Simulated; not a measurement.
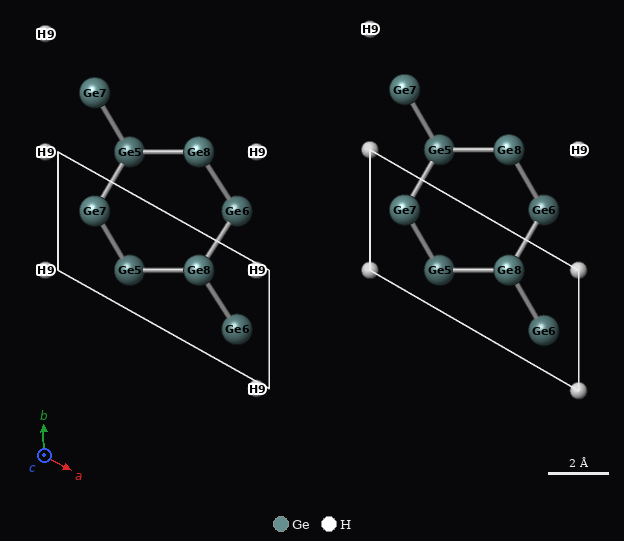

Two geometries of a crystal of Ge8H (set up in Pmm2) (coarse preliminary run), drawn at one scale. One is the start of a relaxation, the other its converged end. The picture is a ball-and-stick view of the cell of the calculation, repeated 1 × 2 × 1 with one cell outlined, seen along the c axis.

Level of theory: DFT PBE, scalar-relativistic, plane waves, PAW. Settings: plane-wave cutoff 420 eV; k-point mesh 6 × 6 × 4; occupations gaussian; smearing width 0.1 eV; no spin polarisation; cell and atoms relaxed; force threshold 0.0325 eV/Å; at most 70 steps.

### Which geometry has the lower energy?

The left one is the relaxed one. Case: 1 H put on empty site 1 of 2 host cells, relaxed. Over 5 accepted moves (6 points after the start) the energy falls by 8.9 meV per atom. The largest force component goes from 0.29 to 0.0046 eV/Å. Pressure: −0.04 GPa at the start and 0.01 GPa at the end. At 1 point the geometry stayed and the basis and grid were re-selected for the new cell (energy shift of less than 0.05 meV per atom at most each time). The H atom moves most relative to the cell: 0.42 Å along [−1 −1 0]. Largest moves by element: H 0.42 Å, Ge 0.11 Å. Cell: a 8.118 → 8.155 Å (+0.5 %), b 4.059 → 3.986 Å (−1.8 %), c 6.687 → 6.755 Å (+1.0 %), γ 120.0° → 119.3°. Volume +0.4 %. Near-neighbour distances that change, for instance: Ge–Ge 2.489 → 2.531 Å, Ge–Ge 2.505 → 2.481 Å, Ge–Ge 2.489 → 2.475 Å, Ge–Ge 2.489 → 2.497 Å. Bond angles that change, for instance: Ge–Ge–Ge 109.3° → 103.9°. The space group stays Pmm2 (No. 25). The run took 4.1 min on 2 threads of Arm Neoverse V1, on a shared host, peak memory 0.73 GiB.
